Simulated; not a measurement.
TiAl

```xyz
2
Lattice="3.1791 0.0000 0.0000 0.0000 3.1791 0.0000 0.0000 0.0000 3.1791" Properties=species:S:1:pos:R:3 pbc="T T T"
Ti    0.0000    0.0000    0.0000
Al    1.5895    1.5895    1.5895
```

Space group Pm-3m; a cell that goes back to a database of computed crystals (as listed there, or changed since), not necessarily the ambient phase; computed pressure about −5 GPa in this cell.

Method: Kohn-Sham DFT of a periodic cell, r2SCAN50, built-in PAW.

In a PAW calculation such maps are meaningful between the atoms, not at the nuclei.

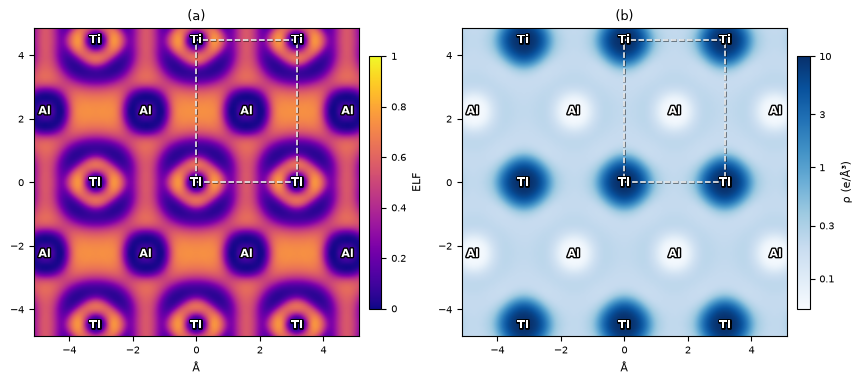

Figure 1. (a) ELF; (b) valence electron density on the (101̄) plane of the conventional cell.

### What does the map show?

The section cuts through Ti and Al sites.
Ti–Al (2.75 Å): the density is about 0.19 e/Å³ at the midpoint; the ELF is about 0.25 at the midpoint (no shared electron pair shows on this line).
Between the atoms the lowest density in this plane is 0.19 e/Å³.
The features right at Ti lie inside the PAW spheres, where the map follows smoothed inner orbitals and isn't to be read closely.

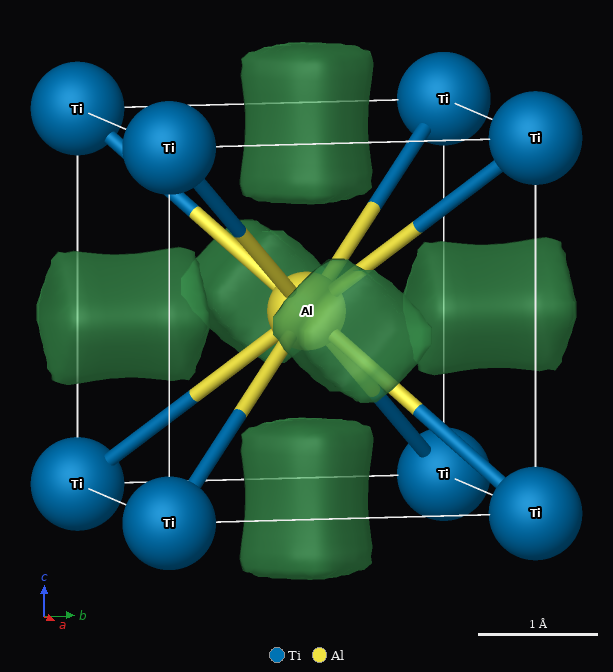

Figure 2. Isosurface of the ELF at 0.65 (green), seen slightly off an axis. Only the valence region is drawn (cores and ρ < 0.01 e/Å³ removed). Sticks mark near contacts.

### Describe the localisation domains.

At this value the surface marks out three pockets between the atoms, centred on no nucleus (multi-centre or interstitial), counted in one cell of 2 atoms. Regions shared between cells count once.

### Metal or insulator at this level of theory?

It is gapless in this calculation (a metal or semimetal).

A run of the calculation behind this (2 atoms in its input) took 29 s on one thread of AMD EPYC 9R45 (Zen 5). Launch command: `dft run input.yaml --threads 1 --pin off --max-ram 2560MiB --backend cpu --events-out ev --progress --plain --runs-dir out`. The host was shared, so the time is rough. The program was a development build.
